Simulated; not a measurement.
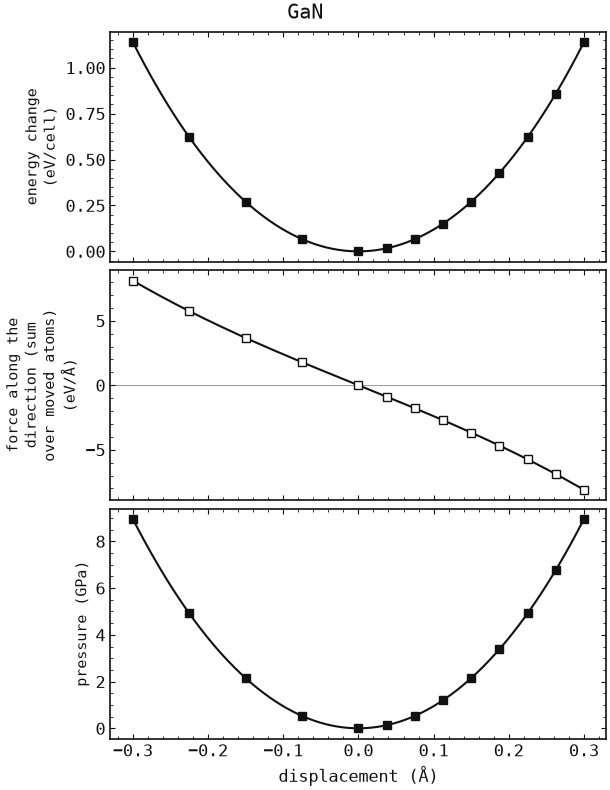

The figure shows the energy change, force along the direction (sum over moved atoms) and pressure against displacement for GaN, space group P6_3mc (No. 186).

Structure:
```yaml
crystal:
  lattice:
    - [3.21843, 0.00000, 0.00000]
    - [-1.60921, 2.78724, 0.00000]
    - [0.00000, 0.00000, 5.24303]
  atoms:
    - { symbol: Ga, position: [0.33333, 0.66667, 0.99913] }
    - { symbol: Ga, position: [0.66667, 0.33333, 0.49913] }
    - { symbol: N, position: [0.33333, 0.66667, 0.37587] }
    - { symbol: N, position: [0.66667, 0.33333, 0.87587] }
```

Calculation: all atoms of one element of a crystal moved along a line, all else fixed, by plane-wave density functional theory with PAW datasets, free energies less that of the undisturbed cell, pressure positive in compression; scalar-relativistic. Level: PBE, no spin polarisation.

- wave cutoff: 420 eV
- k mesh: 12×12×6
- occupations: Gaussian
- smearing width: 0.05 eV
- k shift: (0, 0, 0) (mesh steps)
- start: relaxed
- moved element: Ga
- direction: (1, 0, 0) (Cartesian unit vector)

The points at displacement −0.225, −0.075, 0.15 and 0.3 follow from computed ones by symmetry.

Q: Does the undistorted structure sit at the bottom of the curve?

A: Yes: the energy rises on both sides of the starting structure, which is therefore a minimum along this path.

Q: Read off the course of the force along the direction (sum over moved atoms).

A: It falls from 8.1 eV/Å at displacement −0.3000 Å to −8.1 eV/Å at 0.3000 Å, and changes sign near 0.000 Å.

Q: How does the pressure vary with displacement?

A: It goes from 8.951 GPa at displacement −0.3000 Å to 8.951 GPa at 0.3000 Å, not monotonically, with a low of 0.003 GPa at 0.0000 Å.

Timing: 9 of the runs behind this (PBE single point; inputs of 4 atoms) took 2.7 to 11 s of wall time each (median 10 s), on 1 to 2 threads of Arm Neoverse V2 or Intel Xeon 6975P-C (Granite Rapids). Launch command of the longest: `dft run input.yaml --threads 1 --pin off --max-ram 2560MiB --backend cpu --events-out ev --progress --plain --runs-dir out`. The hosts were shared, so the times are rough. The program was a development build.
